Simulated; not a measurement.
BN: geometry relaxation (part 2 of 2)

Continued. System: BN (4 atoms in the cell). Method: DFT PBE, scalar-relativistic, plane waves, PAW, no spin polarisation; cutoff 420 eV, 12×12×6 k-mesh, fixed occupations. The structure derives from a Materials Project entry. It belongs to a series of runs on one base structure; here: relaxed at 22 GPa.

Geometry of the input (Å; fractional positions):
```
2.5305  0.0000  0.0000
-1.2653  2.1915  0.0000
0.0000  0.0000  4.1857
B  0.6667  0.3333  0.9997
B  0.3333  0.6667  0.4997
N  0.6667  0.3333  0.6253
N  0.3333  0.6667  0.1253
```

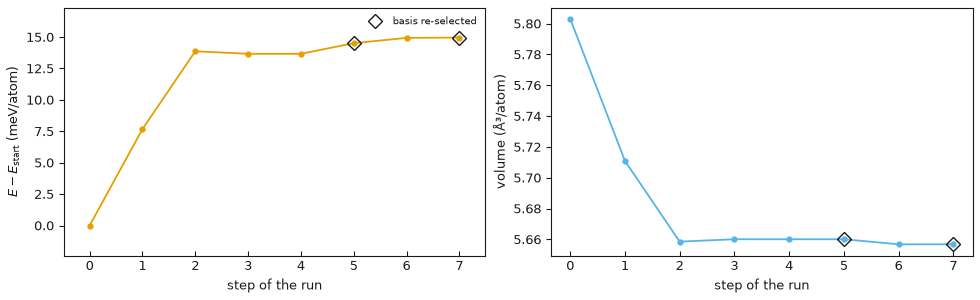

Progress of the relaxation, step by step (the first geometry is step 0 here and step 1 in the log).

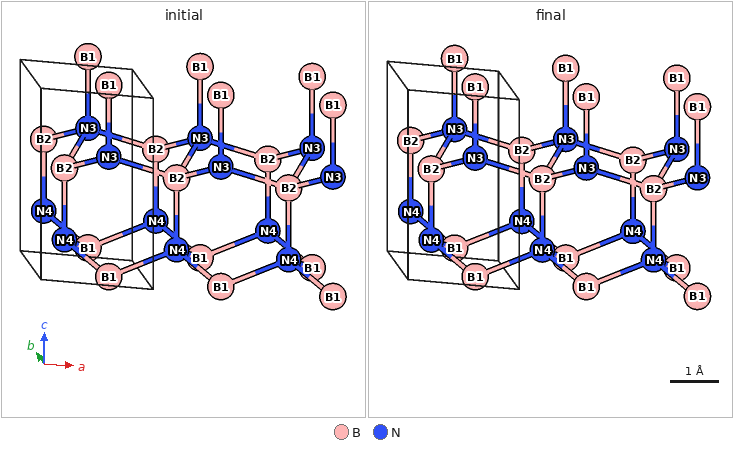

Before (left) and after (right) the relaxation, at one scale (ball-and-stick view of the cell of the calculation, repeated 3 × 2 × 1, seen slightly off an axis). No atom moves by more than 0.005 Å relative to the cell. The drawn cell changes as follows: a = b 2.531 → 2.509 Å (−0.9 %), c 4.186 → 4.151 Å (−0.8 %); the volume changes by −2.5 %. Distances before and after: B1–N3 1.567 → 1.553 Å, B1–N4 1.553 → 1.540 Å. The space group stays P6_3mc (No. 186). The energy rises by 14.9 meV per atom in 5 geometry steps. With the target pressure of 22 GPa, the enthalpy E + pV changes by −5.2 meV per atom. Pressure: 10.99 GPa at the start and 21.98 GPa at the end. The energy change given includes the shifts at the re-selections in mid-walk, which come without any move. A last SCF at the same geometry on a re-selected plane-wave basis shifts the energy by +0.0 meV per atom. (Atoms are counted from 1 in the order of the input.)

```
basis re-selected at this cell: Δ(F+E_penalty+E_count) = +9.203e-5 eV, ΔP = -0.003 GPa vs the last step (what re-selecting the basis moved, of the pressure what is left beyond the Pulay correction that the steps carried, after the strain that the cell walked since its last selection, with what the two solves' SCF thresholds leave and, on support functions, any second-order correction that the steps lacked; it is no measure of the basis error at this ecutwfc). This SCF's stress stands 1.76e-2 GPa from its target on what of the cell is left free (relax.cell.stress_tol is 2.00e-2 GPa) and its largest allowed force component is 4.82e-5 eV/Å (relax.f_tol is 1.00e-3 eV/Å): within both
SCF converged after 5 iterations
Free energy (F): -1084.400828 eV
Harris-Foulkes:  -1084.400828 eV  (|F-HF|=9.09e-13)
Internal energy: -1084.400828 eV  (E = F + TS)
E sigma→0 (E₀):  -1084.400828 eV
Fermi energy:    12.064068 eV
--- Per-component energies (eV) ---
  E_band       = 60.685151
  E_kinetic    = 376.616169
  E_local      = -344.014418  (includes V_loc(G=0)·N_el)
  E_nonlocal   = 114.011608
  E_hartree    = 96.887943
  E_xc         = -188.237174
  E_vxc        = -234.226459  (∫ρ·V_xc dr)
  E_paw        = -413.435266  (= ΣΔE_a)
  E_vpaw       = -45.477839  (= ΣTr[D̂ρ^β])
  E_aug_tail   = 0.000201  (compensation charges beyond the density's cutoff)
  E_ewald      = -726.229891
  E_smearing   = -0.000000  (= −TS)
  E_closure    = 0.000000  (closes the sum)
  Σ components = -1084.400828   (vs F -1084.400828, Δ=0.00e0)
--- Forces (eV/Å), atoms counted from 1 ---
  atom   1  B      0.00000000     0.00000000    -0.00004803
  atom   2  B     -0.00000000     0.00000000    -0.00004803
  atom   3  N     -0.00000000    -0.00000000     0.00004833
  atom   4  N      0.00000000     0.00000000     0.00004833
  max |Σ_I F_I| component: 6.08e-7 eV/Å
--- Stress (GPa, compression-positive) ---
       21.982444      -0.000000       0.000000
       -0.000000      21.982444       0.000000
        0.000000       0.000000      21.988262
  P = ⅓ Tr σ = 21.9844 GPa (219.844 kbar)
--- Band table (eV; the first three rows and the last of 76) ---
  k-point 0: bands = ["-8.8633", "-4.5034", "0.7110", "9.8395", "9.8395", "11.7541", "12.0641", "12.0641", "20.6198", "20.6198", "20.9231", "22.1232"]
  k-point 1: bands = ["-8.6910", "-5.1144", "1.6254", "9.9622", "9.9622", "10.8359", "11.8786", "11.8786", "20.8265", "20.8265", "21.2843", "22.1040"]
  k-point 2: bands = ["-8.1807", "-6.2690", "3.6676", "8.6903", "10.3114", "10.3114", "11.4057", "11.4057", "21.4000", "21.4000", "21.7568", "22.0505"]
  k-point 75: bands = ["-3.1358", "-3.1358", "2.9423", "2.9423", "3.9576", "3.9576", "8.8794", "8.8794", "21.7342", "21.7342", "22.4119", "22.4119"]
--- Relaxed structure (6 steps of the walk, 6 accepted, 2 SCFs on fresh bases) ---
  F+E_penalty+E_count = -1084.40082843 eV   max|allowed force component| = 4.818e-5 eV/Å   (the final SCF, on the basis selected at the relaxed cell)
  cell:  # Å, volume = 22.6272 Å³
    - [2.5089342162122032, 2.8621023078581147e-11, 7.9083248267858955e-19]
    - [-1.254467108130888, 2.172800767649457, -3.954162413471076e-19]
    - [1.3080769084148234e-18, 1.8545225197032611e-34, 4.150710805039523]
  atoms:
    - { symbol: B, position: [0.6666666666666666, 0.33333333333333326, 0.9996059880697274] }
    - { symbol: B, position: [0.3333333333333333, 0.6666666666666665, 0.4996059880697274] }
    - { symbol: N, position: [0.6666666666666666, 0.33333333333333326, 0.6253940119302724] }
    - { symbol: N, position: [0.3333333333333333, 0.6666666666666665, 0.12539401193027253] }
```

## Trajectory as extended XYZ (Å, eV, eV/Å), 8 frames, from step=1 to step=8
```
4
Lattice="2.5305 0.0000 0.0000 -1.2653 2.1915 0.0000 0.0000 0.0000 4.1857" Properties=species:S:1:pos:R:3:forces:R:3 step=1 energy=-1084.46067 pressure_GPa=10.99
B     1.2653    0.7305    4.1844    0.0000   0.0000   0.0000
B     0.0000    1.4610    2.0916    0.0000   0.0000   0.0000
N     1.2653    0.7305    2.6173    0.0000   0.0000   0.0000
N     0.0000    1.4610    0.5245    0.0000   0.0000   0.0000
4
Lattice="2.5168 0.0000 0.0000 -1.2584 2.1796 0.0000 0.0000 0.0000 4.1642" Properties=species:S:1:pos:R:3:forces:R:3 step=2 energy=-1084.42995 pressure_GPa=17.95
B     1.2584    0.7265    4.1627    0.0000   0.0000  -0.0014
B     0.0000    1.4531    2.0806    0.0000   0.0000  -0.0014
N     1.2584    0.7265    2.6041    0.0000   0.0000   0.0014
N     0.0000    1.4531    0.5220    0.0000   0.0000   0.0014
4
Lattice="2.5092 0.0000 0.0000 -1.2546 2.1731 0.0000 0.0000 0.0000 4.1509" Properties=species:S:1:pos:R:3:forces:R:3 step=3 energy=-1084.40519 pressure_GPa=22.13
B     1.2546    0.7244    4.1494    0.0000   0.0000  -0.0034
B     0.0000    1.4487    2.0739    0.0000   0.0000  -0.0034
N     1.2546    0.7244    2.5959    0.0000   0.0000   0.0034
N     0.0000    1.4487    0.5204    0.0000   0.0000   0.0034
4
Lattice="2.5094 0.0000 0.0000 -1.2547 2.1732 0.0000 0.0000 0.0000 4.1516" Properties=species:S:1:pos:R:3:forces:R:3 step=4 energy=-1084.40600 pressure_GPa=22.00
B     1.2547    0.7244    4.1500    0.0000   0.0000  -0.0009
B     0.0000    1.4488    2.0742    0.0000   0.0000  -0.0009
N     1.2547    0.7244    2.5964    0.0000   0.0000   0.0009
N     0.0000    1.4488    0.5206    0.0000   0.0000   0.0009
4
Lattice="2.5094 0.0000 0.0000 -1.2547 2.1732 0.0000 0.0000 0.0000 4.1515" Properties=species:S:1:pos:R:3:forces:R:3 step=5 energy=-1084.40600 pressure_GPa=22.00
B     1.2547    0.7244    4.1499    0.0000   0.0000  -0.0007
B     0.0000    1.4488    2.0741    0.0000   0.0000  -0.0007
N     1.2547    0.7244    2.5963    0.0000   0.0000   0.0007
N     0.0000    1.4488    0.5206    0.0000   0.0000   0.0007
4
Lattice="2.5094 0.0000 0.0000 -1.2547 2.1732 0.0000 0.0000 0.0000 4.1515" Properties=species:S:1:pos:R:3:forces:R:3 step=6 energy=-1084.40262 pressure_GPa=21.72
B     1.2547    0.7244    4.1499    0.0000   0.0000  -0.0009
B     0.0000    1.4488    2.0741    0.0000   0.0000  -0.0009
N     1.2547    0.7244    2.5963    0.0000   0.0000   0.0009
N     0.0000    1.4488    0.5206    0.0000   0.0000   0.0009
4
Lattice="2.5089 0.0000 0.0000 -1.2545 2.1728 0.0000 0.0000 0.0000 4.1507" Properties=species:S:1:pos:R:3:forces:R:3 step=7 energy=-1084.40092 pressure_GPa=21.99
B     1.2545    0.7243    4.1491    0.0000   0.0000   0.0000
B     0.0000    1.4485    2.0737    0.0000   0.0000   0.0000
N     1.2545    0.7243    2.5958    0.0000   0.0000   0.0001
N     0.0000    1.4485    0.5205    0.0000   0.0000   0.0001
4
Lattice="2.5089 0.0000 0.0000 -1.2545 2.1728 0.0000 0.0000 0.0000 4.1507" Properties=species:S:1:pos:R:3:forces:R:3 step=8 energy=-1084.40083 pressure_GPa=21.98
B     1.2545    0.7243    4.1491    0.0000   0.0000   0.0000
B     0.0000    1.4485    2.0737    0.0000   0.0000   0.0000
N     1.2545    0.7243    2.5958    0.0000   0.0000   0.0000
N     0.0000    1.4485    0.5205    0.0000   0.0000   0.0000
```

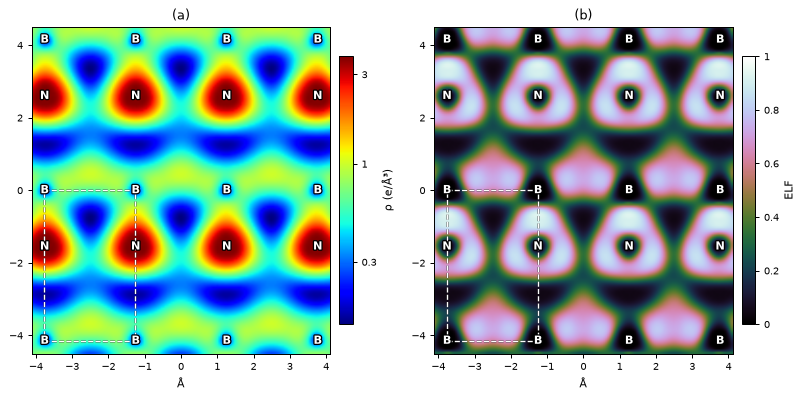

(a) valence pseudo-density; (b) electron localisation function on the (100) plane of the conventional cell. B–N (1.55 Å): the density is about 1.5 e/Å³ at the midpoint; the ELF peaks at about 0.95 between the atoms (a shared but strongly polarised pair). Away from the nuclei the density in this plane falls to 0.14 e/Å³ at its lowest. The plotted fields are those of the smooth pseudo-waves, so they aren't physical inside the PAW spheres.

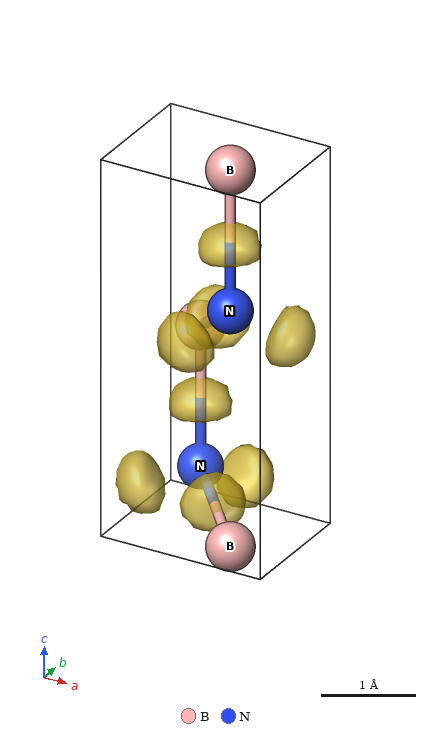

Isosurface of the ELF at 0.85 (yellow), seen slightly off an axis. Only the valence region is drawn (cores and ρ < 0.01 e/Å³ removed). Sticks mark near contacts. The outline is the cell set on symmetry axes. The ELF exceeds this value in eight regions between bonded B–N atoms (shared pairs), counted in one cell of 4 atoms. Along the contacts the grid gives the following. B–N (1.54 Å): the ELF peaks at about 0.95 between the atoms (a polar covalent bond).

## Results in brief

| quantity | value |
| --- | --- |
| outcome | converged |
| space group (tolerance 0.01 Å) | P6₃mc (186) |
| electrons treated | 16 |
| free energy | −1084.4008 eV |
| Fermi energy | 12.064 eV |
| gap on the k-point mesh | 5.11 eV |
| pressure | 21.98 GPa |
| final volume | 22.63 Å³ |
| largest force (length of the vector) at the end | under 0.001 eV/Å |
| final cell | a = 2.509 Å, b = 2.509 Å, c = 4.151 Å, α = 90.00°, β = 90.00°, γ = 120.00° |
| wall time | 14 s |
| peak memory | 0.37 GiB |

## Notes

The cell was relaxed to the target pressure of the input; what is minimised is then the enthalpy E + pV.

Hardware used: one thread of AMD EPYC 7R43 (Zen 3). The host was shared with other jobs. The program was a development build.
